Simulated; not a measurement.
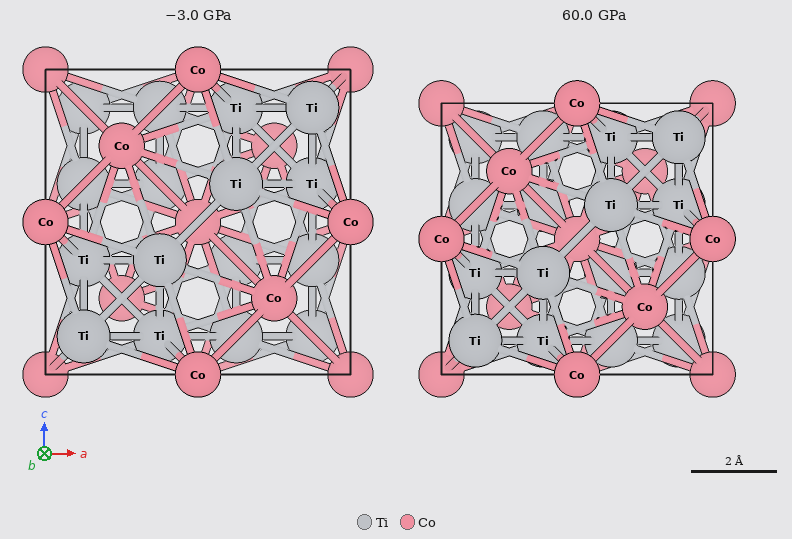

A crystal of Ti$_{2}$Co (set up in Fd-3m), relaxed (cell and atoms) at several target pressures. The picture shows the first and the last member. A ball-and-stick model of the conventional cell (4 times the calculation's cell), seen along the b axis. Lengths and directions refer to the drawn axes.

Computed with an electronic-structure code: DFT r2SCAN, scalar-relativistic, plane waves, PAW. Settings: plane-wave cutoff 500 eV; k-point mesh 10 × 10 × 10; occupations gaussian; smearing width 0.1 eV; collinear spin; cell and atoms relaxed; force threshold 0.008 eV/Å.

```csv
pressure (GPa),volume (Å³/atom),a (Å)
−3.0,15.574,7.203
0.0,15.096,7.129
3.0,14.678,7.063
8.0,14.098,6.968
15.0,13.425,6.856
30.0,?,?
60.0,10.947,6.405
```

> Estimate the missing row from the others, and compare with the calculation.

Murnaghan's form V = V₀(1 + B′P/B₀)^(−1/B′), with V₀ = 15.096 Å³ from the row at zero pressure, fits the other rows with B₀ = 104 GPa and B′ = 3.37 (largest miss 0.013 Å³). At 30.0 GPa it gives 15.096 × (1 + 3.37 × 30.0/104)^(−1/3.37) = 12.341 Å³ per atom. The calculation gives 12.324 Å³/atom (a = 6.663 Å). The estimate is 0.017 Å³/atom too high. From the first member to the last: Co–Co 3.119 → 2.773 Å, Co–Ti 2.986 → 2.655 Å, Ti–Ti 2.547 → 2.264 Å.

The whole series:

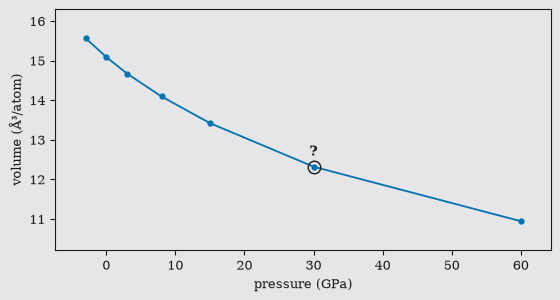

The cells carry a magnetic moment (5.2 to 1.6 μB per cell, summed over the sites, first to last member); only the order that this cell allows was tried.

Run times: 7 of the runs behind this (inputs of 6 atoms) took 2.3 to 5 min of wall time each (median 3.2 min), on one thread of Arm Neoverse V1 or virtual AMD Turin (Zen 5). Among them: r2SCAN cell relaxation, 5 min. Launch command: `dft run input.yaml --threads 1 --pin off --max-ram 2560MiB --backend cpu --events-out ev --progress --plain --runs-dir out`. The hosts were shared, and the program was a development build.
